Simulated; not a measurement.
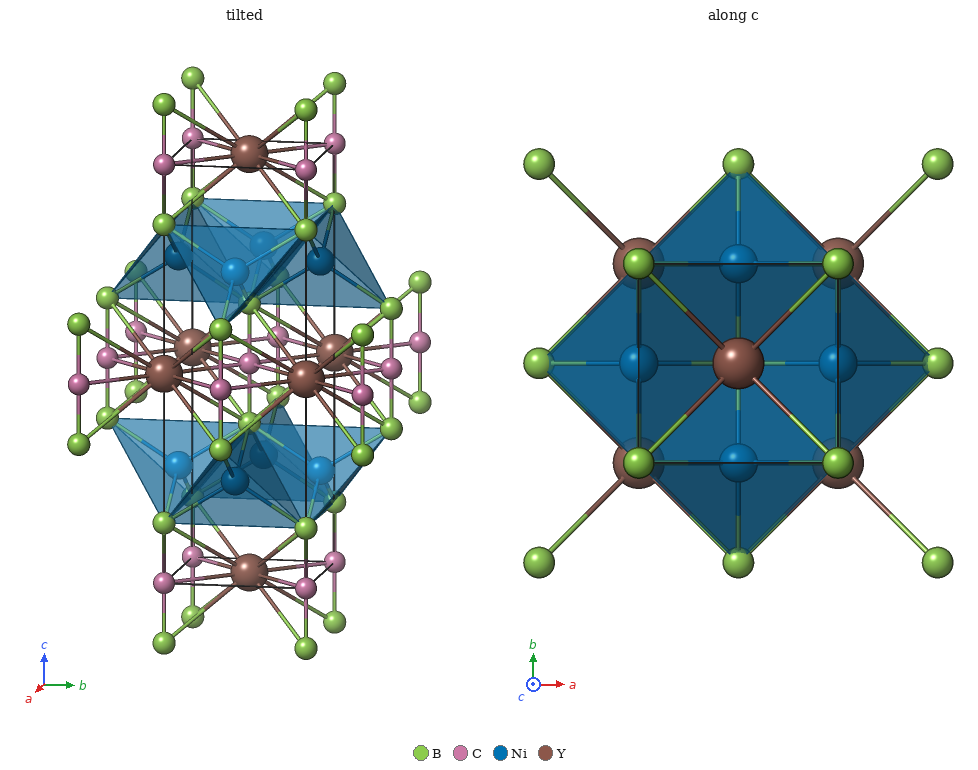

Shown here is a polyhedral view of the crystal, taken slightly off an axis and along the c axis. One conventional unit cell is framed, with atoms on its boundary repeated. Some atoms of the next cells are drawn as well.

YNi2B2C, space group I4/mmm (No. 139), a = 3.542 Å, b = 3.542 Å, c = 10.417 Å, α = 90.00°, β = 90.00°, γ = 90.00°. Source of the structure: a structure listed in the Materials Project. Earlier steps of the study, as a rule a relaxation of our own, may have changed the cell and positions, so they can lie some per cent off the listed ones. It was run through an electronic-structure code as a DFT input.

This one geometry was computed with an electronic-structure code (DFT, plane waves, PAW) at four levels of theory: r2SCAN, LDA, PBEsol and PBE with spin-orbit coupling.

Q: Which level gives the highest pressure at this volume, and what does that say about its equilibrium volume?

A: Highest: PBE with spin-orbit coupling (0.0 GPa), which points to the largest equilibrium volume. Lowest, with the smallest volume: LDA (-10.9 GPa). Levels within 0.5 GPa of each other can't be told apart.

Q: How does the band gap change with the level of theory?

A: All levels give a metal.

Q: Collect the results in a table.

A:
| level | cutoff (eV) | k-mesh of the run's cell | gap (eV) | pressure (GPa) | absolute moment (μB/atom) |
| --- | --- | --- | --- | --- | --- |
| r2SCAN | 500 | 12×12×12 | metal | -2.7 | 0.01 |
| LDA | 420 | 12×12×12 | metal | -10.9 | 0.00 |
| PBEsol | 420 | 12×12×12 | metal | -5.7 | 0.00 |
| PBE with spin-orbit coupling | 420 | 12×12×12 | metal | 0.0 | 0.00 |

Gaps are taken on the k-mesh or band path of each run.

Wall time of the runs with 6 atoms in the input: LDA single point, 8.9 s; PBEsol single point, 9.8 s; PBE single point with spin-orbit coupling, 92 s; r2SCAN single point, 2.5 min. They ran on 4 threads of Intel Xeon Platinum 8488C (Sapphire Rapids). Launch command: `dft run input.yaml --threads 4 --pin off --max-ram 7168MiB --backend cpu --events-out ev --progress --plain --runs-dir out`. Each time covers all that its run computed. The hosts were shared, and the program was a development build.
